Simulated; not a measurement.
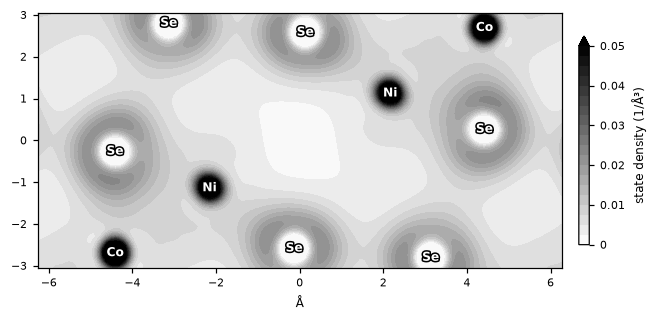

CoNi2Se4. Density of the Kohn–Sham states from −7.1 to −4.7 eV about the Fermi level (the lower third of the occupied valence band), scaled to one electron a cell: a map on the (010) plane of the conventional cell.

Space group C2/m; computed without spin polarisation. The cell comes from a database of computed structures, not from a measurement.

These are results of DFT PBE, scalar-relativistic, plane waves, PAW, not measurements.

Core electrons are frozen (PAW), so the fields are smoothed inside the atomic spheres.

The calculation's input:

```
crystal:
  lattice:
    - [0.0, 3.634758, 0.0]
    - [-2.999305, 0.0, 5.386187]
    - [5.916146, -1.817379, 0.0]
  atoms:
    - { symbol: Co, position: [0.0, 0.0, 0.0] }
    - { symbol: Ni, position: [0.264074, 0.289643, 0.528148] }
    - { symbol: Ni, position: [0.735926, 0.710357, 0.471852] }
    - { symbol: Se, position: [0.114216, 0.451075, 0.228432] }
    - { symbol: Se, position: [0.885784, 0.548925, 0.771568] }
    - { symbol: Se, position: [0.36726, 0.020557, 0.73452] }
    - { symbol: Se, position: [0.63274, 0.979443, 0.26548] }
basis:
  ecutwfc: 420
  fft_grid_basis: typed
kpoints:
  mp_grid: { grid: [8, 6, 8] }
hamiltonian:
  xc: pbe
  pseudopotentials: { kind: paw }
scf:
  occupations: { method: gaussian, width: 0.05 }
  n_extra_bands: 7
output:
  forces: true
  stress: false
  eigenvalues: true
  bader: false
  write_density: false
  volumetric_format: npy
  band_densities:
    - { e_range: [-0.25, 0.25] }
    - { e_range: [-1.2, 0.0] }
    - { e_range: [0.0, 1.2] }
    - { e_range: [-7.13, -4.74] }
    - { e_range: [-4.74, -2.37] }
    - { e_range: [-7.14, 2.16] }
    - { e_range: [-15.57, -12.85] }
  dos:
    e_range: [-30, 8]
    de: 0.02
    method: { smearing: { sigma: 0.03, scheme: gaussian } }
    projected: { site_lists: { Co: [Co], Ni: [Ni], Se: [Se] } }
checkpoint:
  read: start.run
  write: ck
  compress: false
  write_wavefunctions: false
  write_every: 100000
```

Run with:

```sh
dft run input.yaml --threads 2 --pin off --max-ram 4096MiB --backend cpu --events-out ev --progress --plain --runs-dir out
```

The picture shows the conventional cell (a = 11.83 Å, b = 3.63 Å, c = 6.16 Å, α = 90.00°, β = 119.11°, γ = 90.00°).

**Describe these states.**

Projected on a minimal set of atomic orbitals (Löwdin), they are Se 4p (75 %).
In space (atomic cells sized by Bader volumes) the density divides as Se about 75 %, Ni about 15 % and Co about 10 %.

Cost: of two timed runs behind this (inputs of 7 atoms), the shorter took 80 s of wall time and the longer 1.9 min, on 2 threads of Arm Neoverse N1. The hosts were shared, so the times are rough. The program was a development build.
